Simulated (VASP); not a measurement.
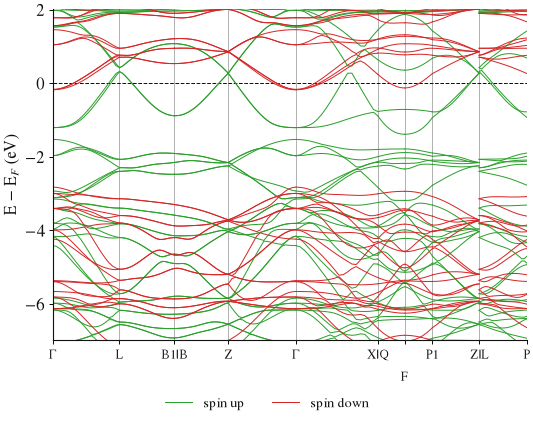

Write a caption that states what the plot shows.

Band structure of LaMnO3, space group R-3c, 10 atoms in the primitive cell (a = 5.501 Å, c = 13.276 Å (hexagonal axes)). Method: PBE, VASP PAW PBE potentials, release 64 (La, Mn_pv, O), collinear spin, ferromagnetic start, no spin-orbit coupling, 5×5×5 k mesh, 520 eV cutoff, Fermi-Dirac smearing of 0.05 eV (VASP). Energies are counted from the Fermi level.

A metal: 2 spin-up and 3 spin-down bands cross the Fermi level along this path. Bands cross the Fermi level on every line of the path. At Γ the nearest levels lie 0.17 eV below and 1.05 eV above the Fermi level.

The run ends ferromagnetic, with 7.65 μB a cell. Semilocal functionals often make such compounds metallic where correlation or magnetic order opens a gap, which also shifts bond lengths. The magnetic state is the one that this start led to; another may lie lower. The k mesh is thin for a metal, so its Fermi level is uncertain by some hundredths of an eV. The cell is at 8 GPa in this functional. In reduced coordinates of the cell that was run, L is (0.5, 0, 0), B1 is (0.5, 0.253, −0.253), B is (0.747, 0.5, 0.253), Z is (0.5, 0.5, 0.5), X is (0.376, 0, −0.376), Q is (0.624, 0.376, 0), F is (0.5, 0.5, 0), P1 is (0.624, 0.624, 0.253) and P is (0.747, 0.376, 0.376).

Cost: the PBE band structure behind this (10 atoms in its input) took 38 min of wall time on one MPI rank of Intel Xeon 6975P-C (Granite Rapids). Launch command: `mpirun -np 1 vasp_std > vasp.out`. The host was shared with other jobs, which can slow a run.
